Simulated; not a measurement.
# WN2: an internal coordinate against the cell, part 2 of 2

How does the energy of WN2 (P-6m2, No. 187; 3 atoms in the cell) change over two coordinates at once? A grid of runs gives the map.

DFT PBE, scalar-relativistic, plane waves, PAW. The steps go on from the part before.

### 10 The run at (−0.137 Å, 9.974 Å³)

Contents of input.yaml:

```yaml
crystal:
  lattice:
    - [2.9561147453, 0.0, 0.0]
    - [-1.4780573727, 2.560070466, 0.0]
    - [0.0, 0.0, 3.9538247114]
  atoms:
    - { symbol: W, position: [0.6666666667, 0.3333333333, 0.5] }
    - { symbol: "N", position: [1.0, 0.0, 0.7832880751] }
    - { symbol: "N", position: [1.0, 0.0, 0.2167119249] }
basis:
  ecutwfc: 520.0
kpoints:
  mp_grid: { grid: [12, 12, 8] }
hamiltonian:
  xc: pbe
scf:
  occupations: { method: gaussian, width: 0.05 }
output:
  forces: true
  stress: true
  eigenvalues: true
  write_density: true
  write_potential: true
  elf: true
  volumetric_format: npy
```

On the command line:

```bash
$ dft run input.yaml --threads 1 --pin off --max-ram 2048MiB --backend cpu --events-out ev --progress --plain --runs-dir out
```

Output, cut to the lines that bear on the results:

```text
[...]
SCF converged after 6 iterations
Free energy (F): -11152.990281 eV
[...]
E sigma→0 (E₀):  -11152.990224 eV
Entropy (-TS):   -0.000113 eV (-0.038 meV/atom)
Fermi energy:    16.543026 eV
[...]
--- Forces (eV/Å), atoms counted from 1 ---
  atom   1  W     -0.00000000     0.00000000    -0.00000000
  atom   2  N     -0.00000000     0.00000000     3.57037842
  atom   3  N     -0.00000000     0.00000000    -3.57037842
[...]
--- Stress (GPa, compression-positive) ---
        9.027913      -0.000000      -0.000000
       -0.000000       9.027913       0.000000
       -0.000000       0.000000       9.391328
  P = ⅓ Tr σ = 9.1491 GPa (91.491 kbar)
--- Band table (eV; the first three rows and the last of 95) ---
  k-point 0: bands = ["-58.0901", "-22.3387", "-22.1875", "-22.1875", "-2.3947", "4.2274", "6.4129", "10.4874", "10.4874", "13.6609", "13.6609", "17.1143", "19.6855", "19.6855", "19.9657", "20.7371"]
[...]
```

It took 3.4 s on 1 thread of Intel Xeon 6975P-C (Granite Rapids), shared host; peak memory 0.42 GiB.

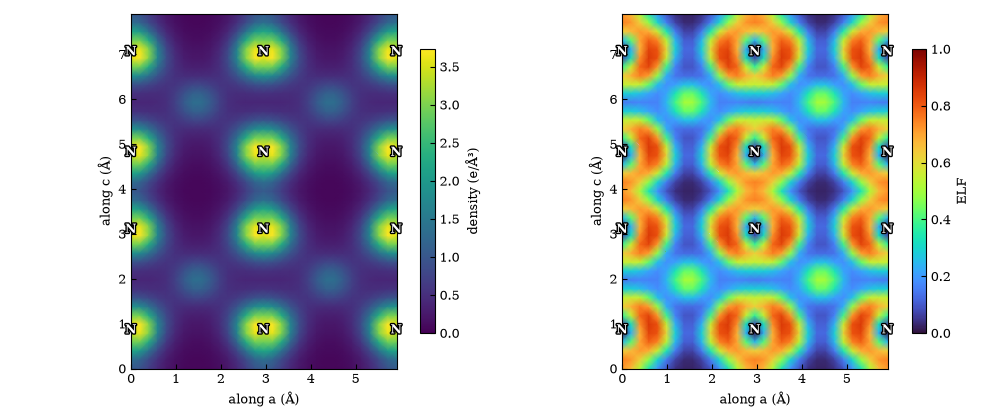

Density (left) and ELF (right) in a lattice plane of the grid's cell (edges 2.96 and 3.95 Å, at 0.000 of the third edge), which holds N. Only atoms in the plane are labelled. Both are smooth fields of the valence electrons: close to the nuclei they are not physical.

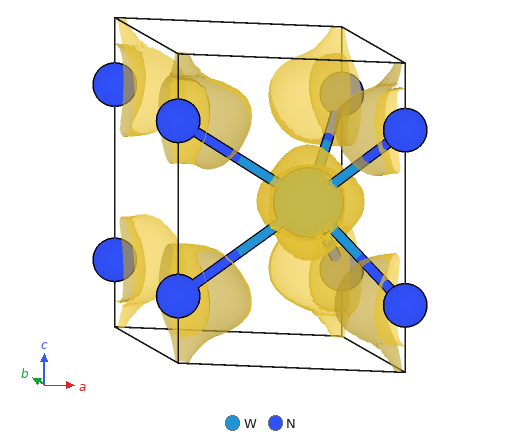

Surface of ELF = 0.69, drawn in one cell.

Maxima of ELF outside the ion cores: 0.87 on the N–W line, 0.7 Å from N; 0.75 on the N–N line, 0.7 Å from N; 0.55 between the atoms, 1.7 Å from W.

That is 212 meV/atom from the zero.

### 11 The map

121 points were computed. Energies in meV/atom, from the relaxed crystal:

```csv
"volume per atom at fixed shape (Å³) ↓, shift of N2 along [0 0 1], its symmetry partners moved alike (measured in the relaxed cell) (Å) →",−0.171,−0.137,−0.103,−0.068,−0.034,0.000,0.034,0.068,0.103,0.137,0.171
10.438,277,208,150,101,69,61,86,158,296,526,892
10.284,281,205,140,86,50,40,65,140,284,524,905
10.129,289,206,134,75,36,23,48,125,276,526,923
9.974,302,212,134,69,25,11,35,115,272,533,946
9.820,321,224,138,68,20,3,27,110,273,545,974
9.665,347,241,148,72,20,0,24,110,280,563,1009
9.510,379,266,165,82,25,3,27,116,293,587,1050
9.356,419,297,188,99,37,12,36,128,311,617,1099
9.201,467,335,218,122,56,28,51,146,337,655,1155
9.046,524,383,256,154,82,51,74,172,370,701,1220
8.892,589,438,303,193,116,81,105,206,412,755,1293
```

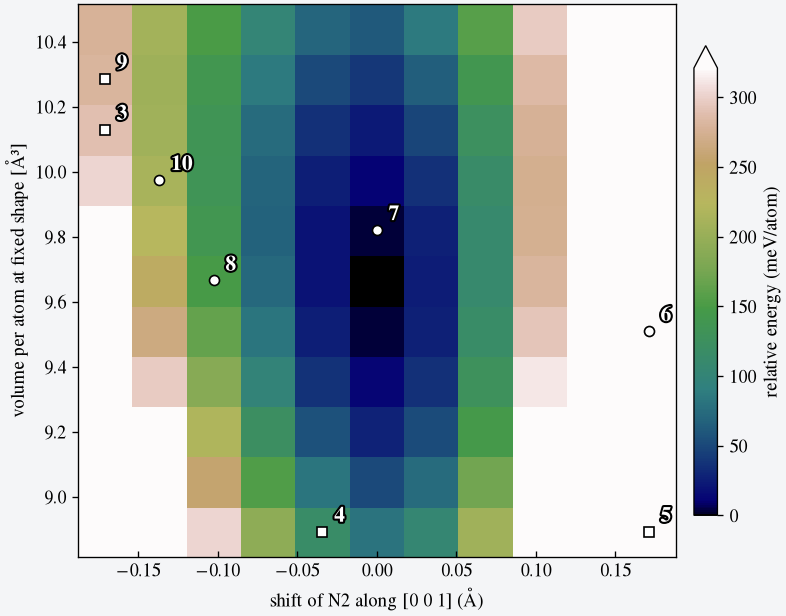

The map; numbers mark the steps of this session that print a point's run. Drawn: one coloured cell a grid point, one colour for all values above the top of the scale.

On the same grid, pressure (GPa):

| volume per atom at fixed shape (Å³) ↓, shift of N2 along [0 0 1], its symmetry partners moved alike (measured in the relaxed cell) (Å) → | −0.171 | −0.137 | −0.103 | −0.068 | −0.034 | 0.000 | 0.034 | 0.068 | 0.103 | 0.137 | 0.171 |
| --- | --- | --- | --- | --- | --- | --- | --- | --- | --- | --- | --- |
| 10.438 | 1 | −6 | −12 | −18 | −21 | −24 | −24 | −21 | −15 | −5 | 11 |
| 10.284 | 6 | −1 | −8 | −13 | −17 | −20 | −20 | −17 | −11 | 0 | 16 |
| 10.129 | 11 | 4 | −3 | −9 | −13 | −15 | −15 | −13 | −6 | 5 | 21 |
| 9.974 | 17 | 9 | 2 | −4 | −8 | −11 | −11 | −8 | −1 | 10 | 27 |
| 9.820 | 23 | 15 | 8 | 1 | −3 | −6 | −6 | −3 | 4 | 15 | 33 |
| 9.665 | 30 | 22 | 14 | 7 | 3 | 0 | 0 | 3 | 10 | 22 | 39 |
| 9.510 | 37 | 29 | 20 | 14 | 9 | 6 | 6 | 9 | 16 | 28 | 46 |
| 9.356 | 45 | 36 | 28 | 21 | 16 | 13 | 12 | 16 | 23 | 35 | 54 |
| 9.201 | 54 | 44 | 35 | 28 | 23 | 20 | 20 | 23 | 30 | 43 | 63 |
| 9.046 | 63 | 53 | 44 | 37 | 31 | 28 | 27 | 31 | 39 | 52 | 72 |
| 8.892 | 74 | 63 | 53 | 46 | 40 | 36 | 36 | 39 | 47 | 61 | 81 |

On the same grid, band gap on the k-mesh (eV):

| volume per atom at fixed shape (Å³) ↓, shift of N2 along [0 0 1], its symmetry partners moved alike (measured in the relaxed cell) (Å) → | −0.171 | −0.137 | −0.103 | −0.068 | −0.034 | 0.000 | 0.034 | 0.068 | 0.103 | 0.137 | 0.171 |
| --- | --- | --- | --- | --- | --- | --- | --- | --- | --- | --- | --- |
| 10.438 | 0.00 | 0.00 | 0.00 | 0.52 | 0.76 | 0.88 | 0.69 | 0.11 | 0.00 | 0.00 | 0.00 |
| 10.284 | 0.00 | 0.00 | 0.00 | 0.56 | 0.80 | 0.92 | 0.70 | 0.11 | 0.00 | 0.00 | 0.00 |
| 10.129 | 0.00 | 0.00 | 0.00 | 0.61 | 0.84 | 0.97 | 0.71 | 0.11 | 0.00 | 0.00 | 0.00 |
| 9.974 | 0.00 | 0.00 | 0.00 | 0.66 | 0.89 | 1.01 | 0.72 | 0.11 | 0.00 | 0.00 | 0.00 |
| 9.820 | 0.00 | 0.00 | 0.00 | 0.71 | 0.93 | 1.06 | 0.72 | 0.10 | 0.00 | 0.00 | 0.00 |
| 9.665 | 0.00 | 0.00 | 0.00 | 0.76 | 0.98 | 1.11 | 0.73 | 0.10 | 0.00 | 0.00 | 0.00 |
| 9.510 | 0.00 | 0.00 | 0.00 | 0.81 | 1.03 | 1.16 | 0.74 | 0.10 | 0.00 | 0.00 | 0.00 |
| 9.356 | 0.00 | 0.00 | 0.06 | 0.87 | 1.08 | 1.21 | 0.75 | 0.10 | 0.00 | 0.00 | 0.00 |
| 9.201 | 0.00 | 0.00 | 0.10 | 0.93 | 1.13 | 1.26 | 0.75 | 0.10 | 0.00 | 0.00 | 0.00 |
| 9.046 | 0.00 | 0.00 | 0.14 | 0.98 | 1.19 | 1.31 | 0.76 | 0.10 | 0.00 | 0.00 | 0.00 |
| 8.892 | 0.00 | 0.00 | 0.19 | 1.03 | 1.24 | 1.35 | 0.77 | 0.09 | 0.00 | 0.00 | 0.00 |

### 12 What came out

The summary covers parts 1 to 2.

```
                   quantity                                                                                  value
               lowest point                                                        (0.000 Å, 9.665 Å³), 0 meV/atom
     highest computed point                                    (0.171 Å, 8.892 Å³), 1293 meV/atom above the lowest
             pressure (GPa)        −24 at (0.034 Å, 10.438 Å³) to 81 at (0.171 Å, 8.892 Å³); 0 at the lowest point
band gap on the k-mesh (eV)  0.00 at (−0.171 Å, 8.892 Å³) to 1.35 at (0.000 Å, 8.892 Å³); 1.11 at the lowest point
        time for all points                                                         5 min on 1 thread, shared host
```

In words: The lowest computed point is at (0.000 Å, 9.665 Å³), which is the relaxed crystal itself. The grid shows no other well, apart from its symmetry copies. The highest computed point, (0.171 Å, 8.892 Å³), lies 1293 meV/atom above the lowest. Round the minimum the two coordinates are nearly uncoupled. The gap closes in part of the range. These runs have no spin-orbit coupling; with W it would split and shift bands. Where forces pass 15 eV/Å atoms stand far too close, the PAW spheres overlap strongly and those numbers are rough.

These are semilocal Kohn-Sham gaps, which aren't the measured quantity. Such gaps usually fall short of the measured ones.
